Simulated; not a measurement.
AgI: geometry relaxation (part 1 of 2)

AgI (P4/nmm, 4 atoms in the cell), computed with DFT PBEsol, scalar-relativistic, plane waves, PAW, no spin polarisation.

The structure derives from an entry of the Crystallography Open Database. Figures and captions count atoms from 1; the log counts them from 0 in places.

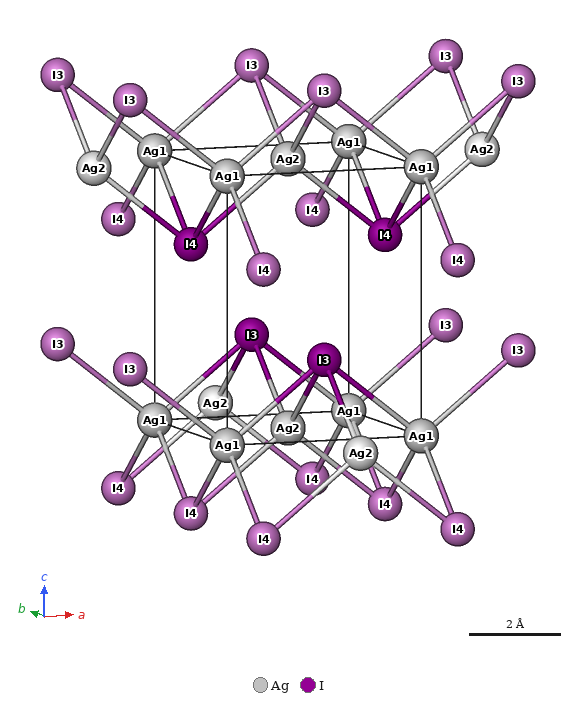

*The structure as given in the input (ball-and-stick view of the cell of the calculation, seen slightly off an axis; neighbours outside the cell are drawn fainter; atoms are numbered from 1 in the order of the input). An atom can appear more than once, as a periodic image.*

**Summary**

```csv
quantity,value
outcome,converged
space group (tolerance 0.01 Å),P4/nmm (129)
electrons treated,72
free energy,−29909.8481 eV
Fermi energy,8.368 eV
gap on the k-point mesh,1.33 eV
pressure,−0.21 GPa
final volume,125.86 Å³
largest force (length of the vector) at the end,0.008 eV/Å
final cell,"a = 4.355 Å, b = 4.355 Å, c = 6.636 Å, α = 90.00°, β = 90.00°, γ = 90.00°"
hardware,"4 threads of Arm Neoverse V2, 24 GiB of memory available, shared host"
wall time,36 s (CPU time 2.3 min)
peak memory,0.6 GiB
```

**Input file**
```yaml
crystal:
  lattice:
    - [4.58, 0.0, 0.0]
    - [0.0, 4.58, 0.0]
    - [0.0, 0.0, 6.0000000001]
  atoms:
    - { symbol: Ag, position: [0.0, 0.0, 0.0] }
    - { symbol: Ag, position: [0.5, 0.5, 0.0] }
    - { symbol: I, position: [0.5, 0.0, 0.3] }
    - { symbol: I, position: [0.0, 0.5, 0.7] }
basis:
  ecutwfc: 420
  ecutrho_ratio: 4
kpoints:
  mp_grid: { grid: [8, 8, 6] }
hamiltonian:
  xc: pbesol
scf:
  occupations: { method: gaussian, width: 0.05 }
output:
  forces: true
  stress: true
  eigenvalues: true
relax:
  f_tol: 0.02
  max_steps: 40
  cell: { stress_tol: 0.2, fix: [volume] }
```

Launch command:
```bash
dft run input.yaml --threads 4 --pin off --max-ram 9216MiB --backend cpu --events-out ev --progress --plain --runs-dir out
```

**Output**
```
Engine: dft, aarch64-unknown-linux-gnu
Pseudopotentials: kind: paw
Pseudopotential: Ag, paw, valence charge 19, recommended cutoff 420 eV (normal), Ag.paw
Pseudopotential: I, paw, valence charge 17, recommended cutoff 420 eV (normal), I.paw
Functional definition: PBEsol
  exchange = pbesol_x
  correlation = pbesol_c
Crystal: 4 atoms, lattice volume = 125.858 Å³
Basis set: ecut = 420 eV, 2469 PW (Γ), exchange–correlation on 64×64×90 points (8 copies of the dense FFT grid, shifted against one another)
Bands: 44, of which v1, the nominal top of the filled ones, is band 36 counted from 1 (35 counted from 0)
Symmetry: 16 space group operations
Space group: P4/nmm (ITA 129), of the structure as read, at distance tolerance 5.0e-5 Å
k-points: 60 of 384
Non-local potential: Ag, projectors of the file, l = 0: 3, l = 1: 2, l = 2: 2, l = 3: 1
Non-local potential: I, projectors of the file, l = 0: 2, l = 1: 2, l = 2: 2, l = 3: 2
PAW form: soft (Blöchl's): semilocal exchange-correlation on the pseudo side does not see the compensation charge
PAW frozen core: Ag, regenerated for the run's functional, and the local potential with it (the file was generated under x = pbe(κ = 0.804, μ = 0.2195149727645171), c = pbe(β = 0.06672455060314922))
PAW frozen core: I, regenerated for the run's functional, and the local potential with it (the file was generated under x = pbe(κ = 0.804, μ = 0.2195149727645171), c = pbe(β = 0.06672455060314922))
PAW one-centre angular grid: Ag, 590 points (default); XC on 64 Gauss nodes
PAW one-centre angular grid: I, 590 points (default); XC on 64 Gauss nodes
Initial density: superposition of atomic densities (neutral atoms: chi_scale 0, normalization atom), corrected by the library's trained network
Initial wavefunctions: pseudopotential atomic-orbital guess
Functional: x = pbesol(κ = 0.804, μ = 0.12345679012345678), c = pbesol(β = 0.046)
SCF iter   1: F=—  HF=-29909.761815 eV  |F-HF|=—  |Δ(HF+E_count)|=         —  Δρ=4.48e-3  dr2=2.58e-2  ethr=1.77e-3  ⟨swp⟩=8.2  Hψ=11622  notcnv=0  defer=27
preconditioner: auto → Resta (q_TF=auto, 2.486 Å⁻¹)  ε∞=5.3  [insulator: Δε(μ)=1.134 eV  Ē_g=9.577 eV  σ=0.050 eV  W_gap=1.00  n_scr=28 (ndim 8)  ℏωp=19.9 eV  f_vac=0.142  D(μ)=0.00/eV (n_scr^D=0)  ε∞_Penn≈5.3]
SCF iter   2: F=—  HF=-29909.755032 eV  |F-HF|=—  |Δ(HF+E_count)|=   6.78e-3  Δρ=1.50e-3  dr2=4.31e-3  ethr=3.58e-5  ⟨swp⟩=2.0  Hψ=4332  notcnv=0  defer=104
SCF iter   3: F=—  HF=-29909.754313 eV  |F-HF|=—  |Δ(HF+E_count)|=   7.19e-4  Δρ=6.11e-4  dr2=6.40e-4  ethr=5.98e-6  ⟨swp⟩=2.0  Hψ=3508  notcnv=0  defer=104
SCF iter   4: F=—  HF=-29909.754329 eV  |F-HF|=—  |Δ(HF+E_count)|=   1.65e-5  Δρ=1.67e-4  dr2=5.72e-5  ethr=8.88e-7  ⟨swp⟩=2.2  Hψ=3424  notcnv=0  defer=104
SCF iter   5: F=—  HF=-29909.754396 eV  |F-HF|=—  |Δ(HF+E_count)|=   6.62e-5  Δρ=5.92e-5  dr2=8.12e-6  ethr=7.94e-8  ⟨swp⟩=2.0  Hψ=3497  notcnv=0  defer=104
SCF iter   6: F=—  HF=-29909.754406 eV  |F-HF|=—  |Δ(HF+E_count)|=   1.02e-5  Δρ=1.48e-5  dr2=4.14e-7  ethr=1.13e-8  ⟨swp⟩=2.0  Hψ=3502  notcnv=0  defer=104
SCF iter   7: F=-29909.754407 eV  HF=-29909.754407 eV  |F-HF|=3.38e-8  |Δ(HF+E_count)|=   9.88e-7  Δρ=4.73e-6  dr2=2.65e-8  ethr=1.39e-10  ⟨swp⟩=11.4  Hψ=12477  notcnv=0
SCF 1 converged in 7 iterations: F = -29909.754407 eV  dr2 = 2.65e-8
  greatest PAW one-centre occupation: 1.001 electrons in one spin orbital (limit 2), on the Ag atom at site 1 (counted from 0), in its partial waves of l = 0
relax step   1: F+E_penalty+E_count = -29909.75440684 eV  Δ(F+E_penalty+E_count) = +0.000e0 eV  max|allowed force component| = 4.766e-1 eV/Å  Δτ_max = 0.0000 Å  P = -2.238 GPa  Ω = 125.858 Å³  fix = [volume]  reactions: volume -2.238 GPa  (7 SCF iters, dr2 threshold 1.00e-7 eV, accepted)
Initial density: handed on by an earlier stage of this run
Initial wavefunctions: those handed on with the density
iter 1 solved again at ethr=1.49e-4 eV; its pass at ethr=3.10e-3 eV (dr2=1.07e-1 eV) is discarded
SCF iter   1: F=—  HF=-29909.822679 eV  |F-HF|=—  |Δ(HF+E_count)|=         —  Δρ=8.37e-3  dr2=1.14e-1  ethr=1.49e-4  ⟨swp⟩=2.0  Hψ=13915  notcnv=0
preconditioner: auto → Resta (q_TF=auto, 2.486 Å⁻¹)  ε∞=5.1  [insulator: Δε(μ)=1.410 eV  Ē_g=9.807 eV  σ=0.050 eV  W_gap=1.00  n_scr=36 (ndim 8)  ℏωp=19.9 eV  f_vac=0.187  D(μ)=0.00/eV (n_scr^D=0)  ε∞_Penn≈5.1]
SCF iter   2: F=—  HF=-29909.793742 eV  |F-HF|=—  |Δ(HF+E_count)|=   2.89e-2  Δρ=3.88e-3  dr2=1.61e-2  ethr=1.49e-4  ⟨swp⟩=2.9  Hψ=5019  notcnv=0
SCF iter   3: F=—  HF=-29909.789423 eV  |F-HF|=—  |Δ(HF+E_count)|=   4.32e-3  Δρ=1.23e-3  dr2=1.14e-3  ethr=2.23e-5  ⟨swp⟩=2.0  Hψ=4764  notcnv=0
SCF iter   4: F=—  HF=-29909.789387 eV  |F-HF|=—  |Δ(HF+E_count)|=   3.55e-5  Δρ=3.70e-4  dr2=1.66e-4  ethr=1.58e-6  ⟨swp⟩=2.0  Hψ=4320  notcnv=0
SCF iter   5: F=—  HF=-29909.789433 eV  |F-HF|=—  |Δ(HF+E_count)|=   4.57e-5  Δρ=1.06e-4  dr2=1.75e-5  ethr=2.31e-7  ⟨swp⟩=2.0  Hψ=3586  notcnv=0
SCF iter   6: F=—  HF=-29909.789447 eV  |F-HF|=—  |Δ(HF+E_count)|=   1.37e-5  Δρ=3.54e-5  dr2=1.74e-6  ethr=2.43e-8  ⟨swp⟩=2.0  Hψ=3716  notcnv=0
SCF iter   7: F=-29909.789448 eV  HF=-29909.789448 eV  |F-HF|=3.40e-8  |Δ(HF+E_count)|=   1.26e-6  Δρ=5.43e-6  dr2=3.40e-8  ethr=5.56e-10  ⟨swp⟩=7.9  Hψ=11405  notcnv=0
SCF 2 converged in 7 iterations: F = -29909.789448 eV  dr2 = 3.40e-8
relax step   2: F+E_penalty+E_count = -29909.78944787 eV  Δ(F+E_penalty+E_count) = -3.504e-2 eV  max|allowed force component| = 4.040e-1 eV/Å  Δτ_max = 0.1580 Å  P = +0.745 GPa  Ω = 125.858 Å³  fix = [volume]  reactions: volume +0.745 GPa  (7 SCF iters, dr2 threshold 4.00e-7 eV, accepted)
iter 1 solved again at ethr=2.61e-5 eV; its pass at ethr=3.10e-3 eV (dr2=1.88e-2 eV) is discarded
SCF iter   1: F=—  HF=-29909.825853 eV  |F-HF|=—  |Δ(HF+E_count)|=         —  Δρ=3.59e-3  dr2=2.23e-2  ethr=2.61e-5  ⟨swp⟩=2.1  Hψ=13530  notcnv=0
preconditioner: auto → Resta (q_TF=auto, 2.486 Å⁻¹)  ε∞=5.1  [insulator: Δε(μ)=1.317 eV  Ē_g=9.791 eV  σ=0.050 eV  W_gap=1.00  n_scr=36 (ndim 8)  ℏωp=19.9 eV  f_vac=0.170  D(μ)=0.00/eV (n_scr^D=0)  ε∞_Penn≈5.1]
SCF iter   2: F=—  HF=-29909.820286 eV  |F-HF|=—  |Δ(HF+E_count)|=   5.57e-3  Δρ=1.49e-3  dr2=2.89e-3  ethr=2.61e-5  ⟨swp⟩=2.0  Hψ=4742  notcnv=0
SCF iter   3: F=—  HF=-29909.819578 eV  |F-HF|=—  |Δ(HF+E_count)|=   7.08e-4  Δρ=4.87e-4  dr2=1.80e-4  ethr=4.01e-6  ⟨swp⟩=2.0  Hψ=4324  notcnv=0
SCF iter   4: F=—  HF=-29909.819607 eV  |F-HF|=—  |Δ(HF+E_count)|=   2.92e-5  Δρ=1.69e-4  dr2=3.29e-5  ethr=2.50e-7  ⟨swp⟩=2.0  Hψ=4320  notcnv=0
SCF iter   5: F=—  HF=-29909.819606 eV  |F-HF|=—  |Δ(HF+E_count)|=   9.18e-7  Δρ=4.24e-5  dr2=2.77e-6  ethr=4.57e-8  ⟨swp⟩=2.0  Hψ=3582  notcnv=0
SCF iter   6: F=-29909.819608 eV  HF=-29909.819608 eV  |F-HF|=1.22e-7  |Δ(HF+E_count)|=   1.81e-6  Δρ=1.68e-5  dr2=3.53e-7  ethr=5.56e-10  ⟨swp⟩=7.9  Hψ=11208  notcnv=0
SCF 3 converged in 6 iterations: F = -29909.819608 eV  dr2 = 3.53e-7
relax step   3: F+E_penalty+E_count = -29909.81960829 eV  Δ(F+E_penalty+E_count) = -3.016e-2 eV  max|allowed force component| = 1.367e-2 eV/Å  Δτ_max = 0.0601 Å  P = -0.573 GPa  Ω = 125.858 Å³  energy of the carried Pulay correction = +2.186e-17 eV  fix = [volume]  reactions: volume -0.573 GPa  (6 SCF iters, dr2 threshold 4.00e-7 eV, accepted)
Basis set: ecut = 420 eV, 2477 PW (Γ), exchange–correlation on 64×64×90 points (8 copies of the dense FFT grid, shifted against one another)
iter 1 solved again at ethr=9.23e-7 eV; its pass at ethr=3.10e-3 eV (dr2=6.65e-4 eV) is discarded
SCF iter   1: F=—  HF=-29909.831669 eV  |F-HF|=—  |Δ(HF+E_count)|=         —  Δρ=6.84e-4  dr2=7.07e-4  ethr=9.23e-7  ⟨swp⟩=2.7  Hψ=15129  notcnv=0
preconditioner: auto → Resta (q_TF=auto, 2.486 Å⁻¹)  ε∞=5.1  [insulator: Δε(μ)=1.305 eV  Ē_g=9.777 eV  σ=0.050 eV  W_gap=1.00  n_scr=36 (ndim 8)  ℏωp=19.9 eV  f_vac=0.171  D(μ)=0.00/eV (n_scr^D=0)  ε∞_Penn≈5.1]
SCF iter   2: F=—  HF=-29909.831542 eV  |F-HF|=—  |Δ(HF+E_count)|=   1.27e-4  Δρ=3.51e-4  dr2=1.93e-4  ethr=9.23e-7  ⟨swp⟩=1.5  Hψ=2910  notcnv=0
SCF iter   3: F=—  HF=-29909.831538 eV  |F-HF|=—  |Δ(HF+E_count)|=   4.17e-6  Δρ=8.92e-5  dr2=9.98e-6  ethr=2.68e-7  ⟨swp⟩=2.0  Hψ=3540  notcnv=0
SCF iter   4: F=—  HF=-29909.831537 eV  |F-HF|=—  |Δ(HF+E_count)|=   1.33e-6  Δρ=2.92e-5  dr2=1.15e-6  ethr=1.39e-8  ⟨swp⟩=2.1  Hψ=4634  notcnv=0
SCF iter   5: F=-29909.831537 eV  HF=-29909.831537 eV  |F-HF|=5.15e-8  |Δ(HF+E_count)|=   4.55e-7  Δρ=7.15e-6  dr2=1.24e-7  ethr=5.56e-10  ⟨swp⟩=6.5  Hψ=10625  notcnv=0
SCF 4 converged in 5 iterations: F = -29909.831537 eV  dr2 = 1.24e-7
relax step   4: F+E_penalty+E_count = -29909.83153722 eV  Δ(F+E_penalty+E_count) = -1.193e-2 eV  max|allowed force component| = 4.063e-2 eV/Å  Δτ_max = 0.0018 Å  P = -0.665 GPa  Ω = 125.858 Å³  energy of the carried Pulay correction = +1.078e-15 eV  fix = [volume]  reactions: volume -0.665 GPa  (5 SCF iters, dr2 threshold 4.00e-7 eV, accepted)
Basis set: ecut = 420 eV, 2471 PW (Γ), exchange–correlation on 64×64×90 points (8 copies of the dense FFT grid, shifted against one another)
iter 1 solved again at ethr=4.75e-6 eV; its pass at ethr=3.10e-3 eV (dr2=3.42e-3 eV) is discarded
SCF iter   1: F=—  HF=-29909.847699 eV  |F-HF|=—  |Δ(HF+E_count)|=         —  Δρ=2.09e-3  dr2=3.43e-3  ethr=4.75e-6  ⟨swp⟩=2.3  Hψ=15446  notcnv=0
preconditioner: auto → Resta (q_TF=auto, 2.486 Å⁻¹)  ε∞=5.1  [insulator: Δε(μ)=1.303 eV  Ē_g=9.817 eV  σ=0.050 eV  W_gap=1.00  n_scr=36 (ndim 8)  ℏωp=19.9 eV  f_vac=0.180  D(μ)=0.00/eV (n_scr^D=0)  ε∞_Penn≈5.1]
SCF iter   2: F=—  HF=-29909.846994 eV  |F-HF|=—  |Δ(HF+E_count)|=   7.04e-4  Δρ=9.72e-4  dr2=6.56e-4  ethr=4.75e-6  ⟨swp⟩=2.9  Hψ=4972  notcnv=0
SCF iter   3: F=—  HF=-29909.846918 eV  |F-HF|=—  |Δ(HF+E_count)|=   7.61e-5  Δρ=3.23e-4  dr2=9.15e-5  ethr=9.11e-7  ⟨swp⟩=2.0  Hψ=4440  notcnv=0
SCF iter   4: F=—  HF=-29909.846932 eV  |F-HF|=—  |Δ(HF+E_count)|=   1.36e-5  Δρ=5.95e-5  dr2=3.89e-6  ethr=1.27e-7  ⟨swp⟩=2.0  Hψ=3565  notcnv=0
SCF iter   5: F=—  HF=-29909.846932 eV  |F-HF|=—  |Δ(HF+E_count)|=   7.31e-7  Δρ=1.85e-5  dr2=4.79e-7  ethr=5.40e-9  ⟨swp⟩=2.5  Hψ=3931  notcnv=0
SCF iter   6: F=-29909.846933 eV  HF=-29909.846933 eV  |F-HF|=3.62e-8  |Δ(HF+E_count)|=   2.77e-7  Δρ=5.73e-6  dr2=4.18e-8  ethr=5.56e-10  ⟨swp⟩=6.2  Hψ=10456  notcnv=0
SCF 5 converged in 6 iterations: F = -29909.846933 eV  dr2 = 4.18e-8
relax step   5: F+E_penalty+E_count = -29909.84693278 eV  Δ(F+E_penalty+E_count) = -1.540e-2 eV  max|allowed force component| = 5.423e-2 eV/Å  Δτ_max = 0.0186 Å  P = -0.469 GPa  Ω = 125.858 Å³  fix = [volume]  reactions: volume -0.469 GPa  (6 SCF iters, dr2 threshold 4.00e-7 eV, accepted)
iter 1 solved again at ethr=1.11e-6 eV; its pass at ethr=3.10e-3 eV (dr2=8.01e-4 eV) is discarded
SCF iter   1: F=—  HF=-29909.847794 eV  |F-HF|=—  |Δ(HF+E_count)|=         —  Δρ=7.41e-4  dr2=7.75e-4  ethr=1.11e-6  ⟨swp⟩=2.9  Hψ=13396  notcnv=0
preconditioner: auto → Resta (q_TF=auto, 2.486 Å⁻¹)  ε∞=5.1  [insulator: Δε(μ)=1.328 eV  Ē_g=9.843 eV  σ=0.050 eV  W_gap=1.00  n_scr=36 (ndim 8)  ℏωp=19.9 eV  f_vac=0.184  D(μ)=0.00/eV (n_scr^D=0)  ε∞_Penn≈5.1]
SCF iter   2: F=—  HF=-29909.847607 eV  |F-HF|=—  |Δ(HF+E_count)|=   1.87e-4  Δρ=3.27e-4  dr2=8.85e-5  ethr=1.08e-6  ⟨swp⟩=2.0  Hψ=4317  notcnv=0
SCF iter   3: F=—  HF=-29909.847589 eV  |F-HF|=—  |Δ(HF+E_count)|=   1.83e-5  Δρ=1.16e-4  dr2=8.40e-6  ethr=1.23e-7  ⟨swp⟩=2.0  Hψ=4314  notcnv=0
SCF iter   4: F=—  HF=-29909.847589 eV  |F-HF|=—  |Δ(HF+E_count)|=   3.95e-7  Δρ=3.41e-5  dr2=1.34e-6  ethr=1.17e-8  ⟨swp⟩=2.0  Hψ=4320  notcnv=0
SCF iter   5: F=-29909.847589 eV  HF=-29909.847589 eV  |F-HF|=7.80e-8  |Δ(HF+E_count)|=   1.39e-7  Δρ=8.75e-6  dr2=1.17e-7  ethr=2.55e-10  ⟨swp⟩=4.8  Hψ=12330  notcnv=0
SCF 6 converged in 5 iterations: F = -29909.847589 eV  dr2 = 1.17e-7
relax step   6: F+E_penalty+E_count = -29909.84758917 eV  Δ(F+E_penalty+E_count) = -6.564e-4 eV  max|allowed force component| = 7.783e-3 eV/Å  Δτ_max = 0.0115 Å  P = -0.231 GPa  Ω = 125.858 Å³  fix = [volume]  reactions: volume -0.231 GPa  (5 SCF iters, dr2 threshold 1.84e-7 eV, accepted)
Basis set: ecut = 420 eV, 2471 PW (Γ), exchange–correlation on 60×60×90 points (8 copies of the dense FFT grid, shifted against one another)
Initial wavefunctions: pseudopotential atomic-orbital guess (no wavefunctions were taken with the density)
iter 1 solved again at ethr=5.02e-7 eV; its pass at ethr=3.10e-3 eV (dr2=3.61e-4 eV) is discarded
```
